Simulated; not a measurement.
A periodic structure is given below.

```
Zr Al
1.0
     4.01724    0.00000    0.00000
     0.00000    4.01724    0.00000
     0.00000    0.00000   34.63019
Zr Al
8 24
Direct
  0.00000 0.00000 0.05936
  0.50000 0.50000 0.80936
  0.00000 0.00000 0.94064
  0.50000 0.50000 0.19064
  0.50000 0.50000 0.55936
  0.00000 0.00000 0.30936
  0.50000 0.50000 0.44064
  0.00000 0.00000 0.69064
  0.00000 0.50000 0.00000
  0.50000 0.00000 0.75000
  0.50000 0.00000 0.00000
  0.00000 0.50000 0.75000
  0.50000 0.00000 0.87500
  0.00000 0.50000 0.12500
  0.00000 0.50000 0.87500
  0.50000 0.00000 0.12500
  0.50000 0.50000 0.93735
  0.00000 0.00000 0.18735
  0.50000 0.50000 0.06265
  0.00000 0.00000 0.81265
  0.50000 0.00000 0.50000
  0.00000 0.50000 0.25000
  0.00000 0.50000 0.50000
  0.50000 0.00000 0.25000
  0.00000 0.50000 0.37500
  0.50000 0.00000 0.62500
  0.50000 0.00000 0.37500
  0.00000 0.50000 0.62500
  0.00000 0.00000 0.43735
  0.50000 0.50000 0.68735
  0.00000 0.00000 0.56265
  0.50000 0.50000 0.31265
```

Summarise the structure in words.

The stoichiometry is ZrAl₃. The symmetry is that of I4/mmm (No. 139), on a body-centred tetragonal lattice. Cell content 8 Zr, 24 Al; Z = 8.

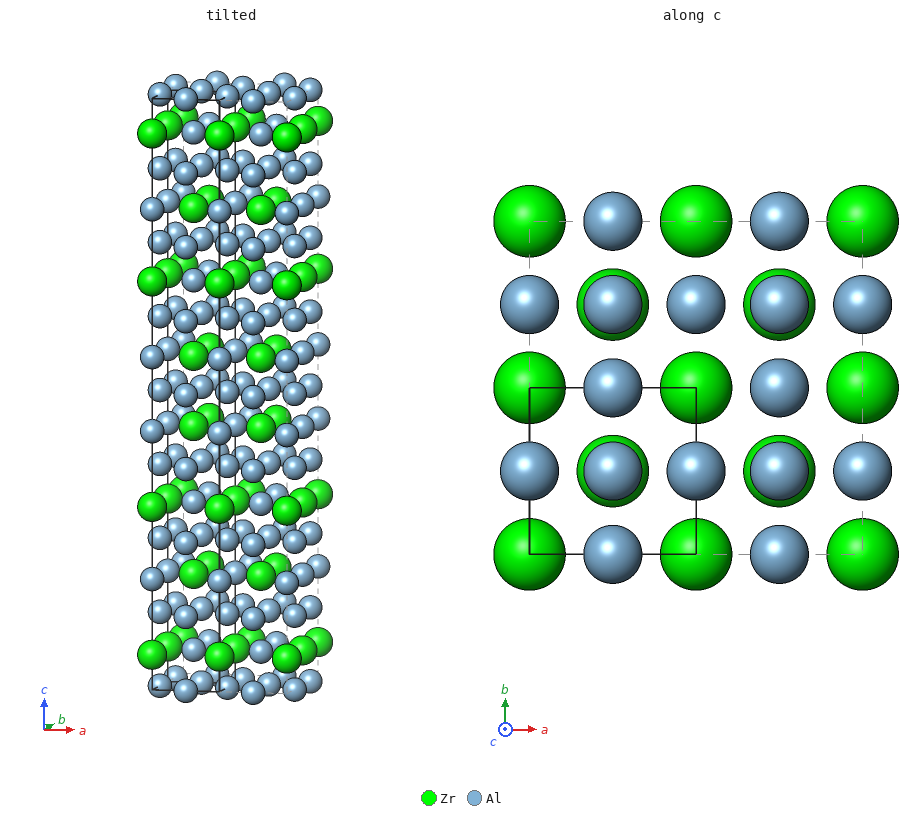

An orthographic spheres-only view of the structure, slightly off an axis and along the c axis. The structure is repeated 2×2×1 times; solid lines mark one conventional unit cell.

Its origin is a structure as deposited in the Crystallography Open Database. The cell was then strained or its atoms displaced on purpose. It was the input of a calculation with the program.

At this level of theory the cell isn't at rest (force components up to 1.7 eV/Å), so its distances can differ from those at equilibrium, the more so the softer the solid.

Run time: the PBE single point behind this (16 atoms in its input) took 51 s (wall time) on 2 threads of Arm Neoverse V2, with a peak memory of 1.2 GiB. Launch command: `dft run input.yaml --threads 2 --pin off --max-ram 5120MiB --backend cpu --events-out ev --progress --plain --runs-dir out`. The host was shared, so the time is rough. The program was a development build.
